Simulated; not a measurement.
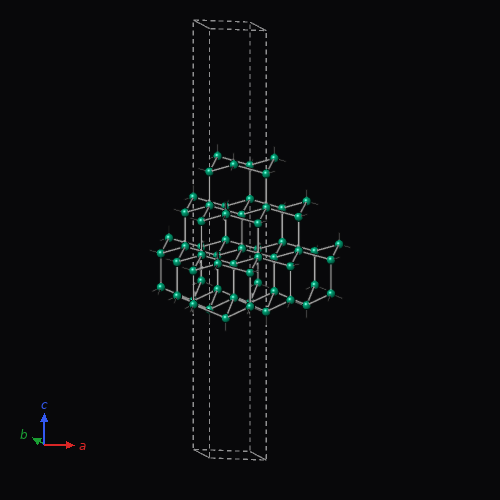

A cut-out of a periodic net derived from a crystal structure. Nodes are coloured by topological kind. Short stubs are edges that leave the cut-out.

### What net is this?

A uninodal 4-connected, three-periodic net. It is the dia net, known from diamond, zinc blende and cristobalite.

### Give point symbol and coordination sequence.

6^6, sequence 4, 12, 24, 42, 64, 92.

Where the net comes from. Zn₅Hg₄Se₉ (space group P3m1, No. 156): the geometry relaxed with DFT PBE, scalar-relativistic, plane waves, PAW. Bonds are taken as Hg–Se below 3 Å and Se–Zn below 2.9 Å. The graph is simplified in the usual way: terminal and isolated atoms are pruned, two-connected atoms become edges. Hg, Se and Zn are 4-connected nodes.

The PBE cell relaxation behind this (18 atoms in its input) took 13 min (wall time) on 2 threads of Intel Xeon 6975P-C (Granite Rapids), with a peak memory of 2.6 GiB. The host was shared, so the time is rough. The program was a development build.
